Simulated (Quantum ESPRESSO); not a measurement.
# BP: relaxation of cell and atoms (part 3 of 4)

The same run, continued: BP (F-43m, 2 atoms in the cell); Kohn-Sham DFT of a periodic cell, PBE, PseudoDojo 0.4.1 SR PBE standard, no spin polarisation (Quantum ESPRESSO 7.5); cutoff 1034.03 eV, 10×10×10 k-mesh, fermi-dirac of 0.05 eV. The structure derives from an entry of the Crystallography Open Database.

Geometry of the input (Å; fractional positions):
```
0.0000  2.2690  2.2690
2.2690  0.0000  2.2690
2.2690  2.2690  0.0000
P  0.7500  0.7500  0.7500
B  0.0000  0.0000  0.0000
```

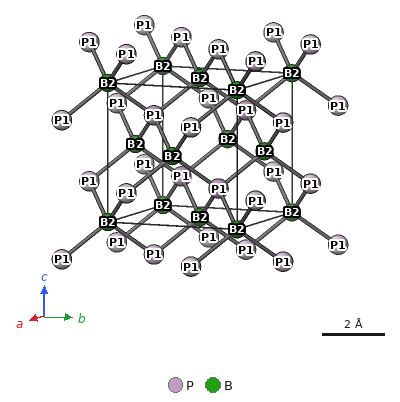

**Figure 1.** The structure (ball-and-stick view of the cell 4 times as large as that of the calculation, set on its symmetry axes, seen slightly off an axis; neighbours outside the cell are drawn fainter; atoms are numbered from 1 in the order of the input). An atom can appear more than once, as a periodic image.

## Log, continued
```
          k =-0.0000-0.4234 0.5646 (  1757 PWs)   bands (ev):

    -1.5515   1.2264   2.9458   5.3022  12.5169  16.3658  17.3760  18.2206
    20.3527

          k =-0.7057 0.1411-0.0000 (  1750 PWs)   bands (ev):

    -1.3398   0.7584   4.4955   4.5376  11.5611  11.9717  19.9225  20.6175
    22.5712

          k =-0.1411-0.4234 0.7057 (  1751 PWs)   bands (ev):

    -2.0227   1.6881   3.5449   4.8900  13.7609  14.8450  15.8705  19.5653
    20.6022

          k =-0.0706-0.3528 0.6351 (  1762 PWs)   bands (ev):

    -1.4632   1.2036   3.3016   4.5215  14.0588  15.3388  16.9097  17.4710
    20.9166

          k =-0.7057 0.2823 0.0000 (  1760 PWs)   bands (ev):

    -1.1857   1.0647   3.6670   3.8357  13.7694  14.5588  17.3552  17.7963
    21.9025

     the Fermi energy is     9.7700 ev

!    total energy              =     -19.79376832 Ry
     estimated scf accuracy    <          3.0E-13 Ry
     smearing contrib. (-TS)   =      -0.00000000 Ry
     internal energy E=F+TS    =     -19.79376832 Ry

     The total energy is F=E-TS. E is the sum of the following terms:
     one-electron contribution =       6.51721303 Ry
     hartree contribution      =       1.26679834 Ry
     xc contribution           =      -6.63653444 Ry
     ewald contribution        =     -20.94124525 Ry

     convergence has been achieved in   6 iterations

     Forces acting on atoms (cartesian axes, Ry/au):

     atom    1 type  1   force =    -0.00000000   -0.00000000   -0.00000000
     atom    2 type  2   force =     0.00000000    0.00000000    0.00000000

     Total force =     0.000000     Total SCF correction =     0.000000

     Computing stress (Cartesian axis) and pressure

          total   stress  (Ry/bohr**3)                   (kbar)     P=        0.03
   0.00000017  -0.00000000  -0.00000000            0.03       -0.00       -0.00
  -0.00000000   0.00000017   0.00000000           -0.00        0.03        0.00
  -0.00000000  -0.00000000   0.00000017           -0.00       -0.00        0.03

     Energy error            =      8.8E-07 Ry
     Gradient error          =      9.1E-27 Ry/Bohr
     Cell gradient error     =      2.5E-02 kbar

     bfgs converged in   3 scf cycles and   2 bfgs steps
     (criteria: energy <  1.0E-05 Ry, force <  4.0E-04 Ry/Bohr, cell <  3.0E-01 kbar)

     End of BFGS Geometry Optimization

     Final enthalpy           =     -19.7937683218 Ry

     File ./tmp/pwscf.bfgs deleted, as requested
Begin final coordinates
     new unit-cell volume =    158.61352 a.u.^3 (    23.50410 Ang^3 )
     density =      2.95198 g/cm^3

CELL_PARAMETERS (alat=  6.06384875)
   0.000000000   0.708524771   0.708524771
   0.708524771  -0.000000000   0.708524771
   0.708524771   0.708524771   0.000000000

ATOMIC_POSITIONS (alat)
P                1.0627871560        1.0627871560        1.0627871560
B                0.0000000000       -0.0000000000       -0.0000000000
End final coordinates

     Final scf calculation at the relaxed structure.
     The G-vectors are recalculated for the final unit cell
     Results may differ from those at the preceding step.

     G-vector sticks info
     --------------------
     sticks:   dense  smooth     PW     G-vecs:    dense   smooth      PW
     Sum         769     769    241                14211    14211    2421

     Using Slab Decomposition

     bravais-lattice index     =            0
     lattice parameter (alat)  =       6.0638  a.u.
     unit-cell volume          =     158.6135 (a.u.)^3
     number of atoms/cell      =            2
     number of atomic types    =            2
     number of electrons       =         8.00
     number of Kohn-Sham states=            9
     kinetic-energy cutoff     =      76.0000  Ry
     charge density cutoff     =     304.0000  Ry
     scf convergence threshold =      4.0E-12
     mixing beta               =       0.5000
     number of iterations used =            8  plain     mixing
     press convergence thresh. =      3.0E-01
     Exchange-correlation= PBE
                           (   1   4   3   4   0   0   0)

     celldm(1)=   6.063849  celldm(2)=   0.000000  celldm(3)=   0.000000
     celldm(4)=   0.000000  celldm(5)=   0.000000  celldm(6)=   0.000000

     crystal axes: (cart. coord. in units of alat)
               a(1) = (   0.000000   0.708525   0.708525 )
               a(2) = (   0.708525  -0.000000   0.708525 )
               a(3) = (   0.708525   0.708525   0.000000 )

     reciprocal axes: (cart. coord. in units 2 pi/alat)
               b(1) = ( -0.705692  0.705692  0.705692 )
               b(2) = (  0.705692 -0.705692  0.705692 )
               b(3) = (  0.705692  0.705692 -0.705692 )

     PseudoPot. # 1 for P  read from file:
     P.upf
     Pseudo is Norm-conserving + core correction, Zval =  5.0
     Generated using ONCVPSP code by D. R. Hamann
     Using radial grid of 1298 points,  6 beta functions with:
                l(1) =   0
                l(2) =   0
                l(3) =   1
                l(4) =   1
                l(5) =   2
                l(6) =   2

     PseudoPot. # 2 for B  read from file:
     B.upf
     Pseudo is Norm-conserving + core correction, Zval =  3.0
     Generated using ONCVPSP code by D. R. Hamann
     Using radial grid of 1534 points,  4 beta functions with:
                l(1) =   0
                l(2) =   0
                l(3) =   1
                l(4) =   1

     atomic species   valence    mass     pseudopotential
     P                 5.00    30.97380     P ( 1.00)
     B                 3.00    10.81000     B ( 1.00)

     24 Sym. Ops. (no inversion) found

   Cartesian axes

     site n.     atom                  positions (alat units)
         1        P      tau(   1) = (   1.0627872   1.0627872   1.0627872  )
         2        B      tau(   2) = (   0.0000000  -0.0000000  -0.0000000  )

     number of k points=    47  Fermi-Dirac smearing, width (Ry)=  0.0037
                       cart. coord. in units 2pi/alat
        k(    1) = (   0.0000000   0.0000000   0.0000000), wk =   0.0020000
        k(    2) = (   0.0705692   0.0705692  -0.0705692), wk =   0.0160000
        k(    3) = (   0.1411383   0.1411383  -0.1411383), wk =   0.0160000
        k(    4) = (   0.2117075   0.2117075  -0.2117075), wk =   0.0160000
        k(    5) = (   0.2822767   0.2822767  -0.2822767), wk =   0.0160000
        k(    6) = (  -0.3528458  -0.3528458   0.3528458), wk =   0.0080000
        k(    7) = (   0.1411383   0.0000000  -0.0000000), wk =   0.0120000
        k(    8) = (   0.2117075   0.0705692  -0.0705692), wk =   0.0480000
        k(    9) = (   0.2822767   0.1411383  -0.1411383), wk =   0.0480000
        k(   10) = (   0.3528458   0.2117075  -0.2117075), wk =   0.0480000
        k(   11) = (  -0.2822767  -0.4234150   0.4234150), wk =   0.0480000
        k(   12) = (  -0.2117075  -0.3528458   0.3528458), wk =   0.0480000
        k(   13) = (  -0.1411383  -0.2822767   0.2822767), wk =   0.0480000
        k(   14) = (  -0.0705692  -0.2117075   0.2117075), wk =   0.0480000
        k(   15) = (   0.0000000  -0.1411383   0.1411383), wk =   0.0240000
        k(   16) = (   0.2822767   0.0000000  -0.0000000), wk =   0.0120000
        k(   17) = (   0.3528458   0.0705692  -0.0705692), wk =   0.0480000
        k(   18) = (   0.4234150   0.1411383  -0.1411383), wk =   0.0480000
        k(   19) = (  -0.2117075  -0.4939841   0.4939841), wk =   0.0480000
        k(   20) = (  -0.1411383  -0.4234150   0.4234150), wk =   0.0480000
        k(   21) = (  -0.0705692  -0.3528458   0.3528458), wk =   0.0480000
        k(   22) = (   0.0000000  -0.2822767   0.2822767), wk =   0.0240000
        k(   23) = (   0.4234150  -0.0000000   0.0000000), wk =   0.0120000
        k(   24) = (   0.4939841   0.0705692  -0.0705692), wk =   0.0480000
        k(   25) = (  -0.1411383  -0.5645533   0.5645533), wk =   0.0480000
        k(   26) = (  -0.0705692  -0.4939841   0.4939841), wk =   0.0480000
        k(   27) = (  -0.0000000  -0.4234150   0.4234150), wk =   0.0240000
        k(   28) = (   0.5645533   0.0000000  -0.0000000), wk =   0.0120000
        k(   29) = (  -0.0705692  -0.6351225   0.6351225), wk =   0.0480000
        k(   30) = (  -0.0000000  -0.5645533   0.5645533), wk =   0.0240000
        k(   31) = (  -0.7056916  -0.0000000   0.0000000), wk =   0.0060000
        k(   32) = (   0.2822767   0.1411383  -0.0000000), wk =   0.0480000
        k(   33) = (   0.3528458   0.2117075  -0.0705692), wk =   0.0960000
        k(   34) = (  -0.2822767  -0.4234150   0.5645533), wk =   0.0960000
        k(   35) = (  -0.2117075  -0.3528458   0.4939841), wk =   0.0480000
        k(   36) = (   0.4234150   0.1411383  -0.0000000), wk =   0.0480000
        k(   37) = (  -0.2117075  -0.4939841   0.6351225), wk =   0.0960000
        k(   38) = (  -0.1411383  -0.4234150   0.5645533), wk =   0.0960000
        k(   39) = (  -0.0705692  -0.3528458   0.4939841), wk =   0.0960000
        k(   40) = (   0.0000000  -0.2822767   0.4234150), wk =   0.0480000
        k(   41) = (  -0.1411383  -0.5645533   0.7056916), wk =   0.0480000
        k(   42) = (  -0.0705692  -0.4939841   0.6351225), wk =   0.0960000
        k(   43) = (  -0.0000000  -0.4234150   0.5645533), wk =   0.0480000
        k(   44) = (  -0.7056916   0.1411383  -0.0000000), wk =   0.0240000
        k(   45) = (  -0.1411383  -0.4234150   0.7056916), wk =   0.0480000
        k(   46) = (  -0.0705692  -0.3528458   0.6351225), wk =   0.0480000
        k(   47) = (  -0.7056916   0.2822767   0.0000000), wk =   0.0240000

     Dense  grid:    14211 G-vectors     FFT dimensions: (  36,  36,  36)

     Initial potential from superposition of free atoms

     starting charge       7.9996, renormalised to       8.0000
     Starting wfcs are    8 randomized atomic wfcs +    1 random wfcs

     Self-consistent Calculation

     iteration #  1     ecut=    76.00 Ry     beta= 0.50
     Davidson diagonalization with overlap
     c_bands:  1 eigenvalues not converged
     c_bands:  1 eigenvalues not converged
     c_bands:  1 eigenvalues not converged
     c_bands:  1 eigenvalues not converged
     c_bands:  1 eigenvalues not converged
     c_bands:  1 eigenvalues not converged
     c_bands:  1 eigenvalues not converged
     c_bands:  1 eigenvalues not converged
     c_bands:  1 eigenvalues not converged
     c_bands:  1 eigenvalues not converged
     c_bands:  1 eigenvalues not converged
     c_bands:  1 eigenvalues not converged
     c_bands:  1 eigenvalues not converged
     c_bands:  1 eigenvalues not converged
     c_bands:  1 eigenvalues not converged
     ethr =  1.00E-06,  avg # of iterations = 18.2

     total energy              =     -19.77277910 Ry
     estimated scf accuracy    <       0.15611763 Ry

     iteration #  2     ecut=    76.00 Ry     beta= 0.50
     Davidson diagonalization with overlap
     ethr =  1.95E-03,  avg # of iterations =  1.0

     total energy              =     -19.79312243 Ry
     estimated scf accuracy    <       0.01012414 Ry

     iteration #  3     ecut=    76.00 Ry     beta= 0.50
     Davidson diagonalization with overlap
     ethr =  1.27E-04,  avg # of iterations =  1.5

     total energy              =     -19.79358719 Ry
     estimated scf accuracy    <       0.00172479 Ry

     iteration #  4     ecut=    76.00 Ry     beta= 0.50
     Davidson diagonalization with overlap
     ethr =  2.16E-05,  avg # of iterations =  2.5

     total energy              =     -19.79375711 Ry
     estimated scf accuracy    <       0.00003627 Ry

     iteration #  5     ecut=    76.00 Ry     beta= 0.50
     Davidson diagonalization with overlap
     ethr =  4.53E-07,  avg # of iterations =  4.0

     total energy              =     -19.79376903 Ry
     estimated scf accuracy    <       0.00000750 Ry

     iteration #  6     ecut=    76.00 Ry     beta= 0.50
     Davidson diagonalization with overlap
     ethr =  9.37E-08,  avg # of iterations =  1.6

     total energy              =     -19.79376986 Ry
     estimated scf accuracy    <       0.00000002 Ry

     iteration #  7     ecut=    76.00 Ry     beta= 0.50
     Davidson diagonalization with overlap
     ethr =  2.74E-10,  avg # of iterations =  3.9

     total energy              =     -19.79376992 Ry
     estimated scf accuracy    <          3.5E-09 Ry

     iteration #  8     ecut=    76.00 Ry     beta= 0.50
     Davidson diagonalization with overlap
     ethr =  4.33E-11,  avg # of iterations =  1.9

     total energy              =     -19.79376992 Ry
     estimated scf accuracy    <          4.2E-11 Ry

     iteration #  9     ecut=    76.00 Ry     beta= 0.50
     Davidson diagonalization with overlap
     ethr =  5.28E-13,  avg # of iterations =  2.7

     total energy              =     -19.79376992 Ry
     estimated scf accuracy    <          1.8E-10 Ry

     iteration # 10     ecut=    76.00 Ry     beta= 0.50
     Davidson diagonalization with overlap
     ethr =  5.28E-13,  avg # of iterations =  2.0

     End of self-consistent calculation

          k = 0.0000 0.0000 0.0000 (  1807 PWs)   bands (ev):

    -6.2464   9.1586   9.1586   9.1586  12.5569  12.5569  12.5569  16.4258
    20.6417

          k = 0.0706 0.0706-0.0706 (  1795 PWs)   bands (ev):

    -6.0671   7.8633   8.8660   8.8660  12.9612  12.9612  12.9831  16.9556
    20.5330

          k = 0.1411 0.1411-0.1411 (  1781 PWs)   bands (ev):

    -5.5363   5.5320   8.3100   8.3100  13.1664  13.6762  13.6762  18.1495
    19.9490

          k = 0.2117 0.2117-0.2117 (  1781 PWs)   bands (ev):

    -4.6839   3.1832   7.8227   7.8227  13.0653  14.0081  14.0081  19.0910
    20.5130

          k = 0.2823 0.2823-0.2823 (  1784 PWs)   bands (ev):

    -3.6241   1.1737   7.5134   7.5134  12.9469  13.9447  13.9447  19.3019
    22.1629

          k =-0.3528-0.3528 0.3528 (  1772 PWs)   bands (ev):

    -2.9458   0.1721   7.4089   7.4089  12.9012  13.8720  13.8720  19.2715
    23.9219

          k = 0.1411 0.0000-0.0000 (  1788 PWs)   bands (ev):

    -6.0072   8.3223   8.3223   8.3676  12.1280  13.6553  13.6553  16.8100
    19.6790

          k = 0.2117 0.0706-0.0706 (  1797 PWs)   bands (ev):

    -5.5929   6.3336   7.6964   8.1540  12.2913  14.2566  14.5510  16.7875
    19.7060

          k = 0.2823 0.1411-0.1411 (  1787 PWs)   bands (ev):

    -4.8442   4.0195   7.2359   7.5814  12.7745  14.3740  15.0089  16.9833
    20.7326

          k = 0.3528 0.2117-0.2117 (  1782 PWs)   bands (ev):

    -3.8322   1.8945   7.0143   7.0202  12.9184  14.3195  14.8726  18.0953
    21.3130

          k =-0.2823-0.4234 0.4234 (  1770 PWs)   bands (ev):

    -2.8971   0.4354   6.5991   7.0628  12.9914  14.2619  14.5491  19.3204
    21.7764

          k =-0.2117-0.3528 0.3528 (  1769 PWs)   bands (ev):

    -3.1470   0.7929   6.3990   7.3456  13.1880  14.3088  14.3338  19.4804
    21.6452

          k =-0.1411-0.2823 0.2823 (  1779 PWs)   bands (ev):

    -4.1908   2.5675   6.4512   7.8248  13.4474  14.1099  14.5274  18.6652
    19.7571

          k =-0.0706-0.2117 0.2117 (  1783 PWs)   bands (ev):

    -5.1296   4.7866   6.7804   8.4117  13.6048  13.6620  14.4839  17.7859
    18.9292

          k = 0.0000-0.1411 0.1411 (  1783 PWs)   bands (ev):

    -5.7703   6.8991   7.5269   8.8912  13.0338  13.3659  13.8809  17.3838
    19.3563

          k = 0.2823 0.0000-0.0000 (  1792 PWs)   bands (ev):

    -5.2970   6.5479   7.0171   7.0171  11.3406  15.2725  15.7195  15.7195
    20.2370

          k = 0.3528 0.0706-0.0706 (  1777 PWs)   bands (ev):

    -4.6615   4.7772   6.5175   6.5182  11.5265  14.5557  16.3588  16.5413
    21.4185

          k = 0.4234 0.1411-0.1411 (  1765 PWs)   bands (ev):

    -3.7339   2.7743   5.7591   6.2874  11.9473  15.1928  16.4005  16.6062
    22.3709

          k =-0.2117-0.4940 0.4940 (  1779 PWs)   bands (ev):

    -2.7113   1.1176   5.0820   6.3470  12.1459  16.1565  16.2271  17.1700
    21.8759

          k =-0.1411-0.4234 0.4234 (  1781 PWs)   bands (ev):

    -2.4832   0.8106   4.6429   6.6843  12.4916  15.7807  16.0991  19.2642
    20.5779

          k =-0.0706-0.3528 0.3528 (  1785 PWs)   bands (ev):

    -3.4014   2.2060   4.5260   7.2495  13.0481  15.2727  16.0358  18.4426
    19.4908

          k = 0.0000-0.2823 0.2823 (  1769 PWs)   bands (ev):

    -4.3940   3.9269   5.0151   7.9208  13.6155  14.4595  15.5155  17.4495
    18.6302

          k = 0.4234-0.0000 0.0000 (  1752 PWs)   bands (ev):

    -4.1428   4.3349   5.9576   5.9576  10.6972  13.0798  17.9652  17.9652
    22.1135

          k = 0.4940 0.0706-0.0706 (  1763 PWs)   bands (ev):

    -3.3230   3.0146   5.1359   5.6640  10.9845  12.7912  18.5686  18.5824
    23.0554

          k =-0.1411-0.5646 0.5646 (  1771 PWs)   bands (ev):

    -2.3326   1.6934   4.0205   5.6718  11.3154  14.1876  18.3633  18.5707
    22.5881

          k =-0.0706-0.4940 0.4940 (  1763 PWs)   bands (ev):

    -1.7797   1.0810   3.2299   5.9776  11.6659  16.5298  17.7638  18.4485
    20.6421

          k =-0.0000-0.4234 0.4234 (  1784 PWs)   bands (ev):

    -2.4319   1.7814   3.1584   6.5408  12.2757  16.7488  17.8729  18.5759
    19.5082

          k = 0.5646 0.0000-0.0000 (  1756 PWs)   bands (ev):

    -2.6296   2.0820   5.2927   5.2927  10.4181  11.5424  20.0703  20.0703
    23.6628

          k =-0.0706-0.6351 0.6351 (  1758 PWs)   bands (ev):

    -1.7890   1.1421   4.4905   5.2226  10.7660  11.8291  20.3408  20.4860
    23.4422

          k =-0.0000-0.5646 0.5646 (  1764 PWs)   bands (ev):

    -1.3525   0.8901   3.3360   5.4605  11.0852  13.8658  19.5175  20.1459
    21.5875

          k =-0.7057-0.0000 0.0000 (  1772 PWs)   bands (ev):

    -1.4259   0.6122   5.0672   5.0672  10.5183  10.8318  21.1697  21.1697
    24.2958

          k = 0.2823 0.1411-0.0000 (  1786 PWs)   bands (ev):

    -5.0680   5.3350   6.2549   7.8551  12.4457  14.8062  15.5413  16.0177
    20.0488

          k = 0.3528 0.2117-0.0706 (  1781 PWs)   bands (ev):

    -4.2265   3.4141   5.5871   7.2861  13.0239  14.6625  16.0155  16.4156
    20.6100

          k =-0.2823-0.4234 0.5646 (  1775 PWs)   bands (ev):

    -3.1836   1.5202   5.3836   6.7437  13.2291  14.2894  16.3002  17.7620
    21.3816

          k =-0.2117-0.3528 0.4940 (  1770 PWs)   bands (ev):

    -2.5201   0.5575   5.3498   6.5183  13.2623  14.1113  16.3149  19.3110
    20.3928

          k = 0.4234 0.1411-0.0000 (  1775 PWs)   bands (ev):

    -3.9321   3.7625   5.2304   6.2235  11.8323  13.9558  16.5269  17.8915
    21.9952

          k =-0.2117-0.4940 0.6351 (  1764 PWs)   bands (ev):

    -2.9557   2.2720   4.4926   5.7132  12.4252  14.7061  16.2054  18.5457
    22.1568

          k =-0.1411-0.4234 0.5646 (  1768 PWs)   bands (ev):

    -2.0787   1.0709   3.9937   5.6258  12.7200  15.5263  17.0167  18.5473
    20.1934

          k =-0.0706-0.3528 0.4940 (  1774 PWs)   bands (ev):

    -2.3334   1.4216   3.7208   5.9885  13.1537  15.1983  17.5536  18.5846
    19.5596

          k = 0.0000-0.2823 0.4234 (  1777 PWs)   bands (ev):

    -3.3258   2.7077   4.0388   6.6325  13.6207  14.6302  16.2501  17.7180
    20.7333

          k =-0.1411-0.5646 0.7057 (  1766 PWs)   bands (ev):

    -2.4617   2.0147   4.6231   5.0107  11.5355  12.5628  18.4265  20.0531
    22.9458

          k =-0.0706-0.4940 0.6351 (  1775 PWs)   bands (ev):

    -1.6004   1.2095   3.5795   4.9073  12.0758  14.0507  17.9834  19.8942
    21.3840

          k =-0.0000-0.4234 0.5646 (  1777 PWs)   bands (ev):

    -1.5515   1.2264   2.9458   5.3021  12.5169  16.3658  17.3760  18.2205
    20.3526

          k =-0.7057 0.1411-0.0000 (  1762 PWs)   bands (ev):
```

Run time: the PBE cell relaxation behind this (2 atoms in its input) took 35 s on one thread of Arm Neoverse V2. The command was `OMP_NUM_THREADS=1 pw.x -in pw.in > pw.out`. The host was shared with other jobs, which can slow a run.
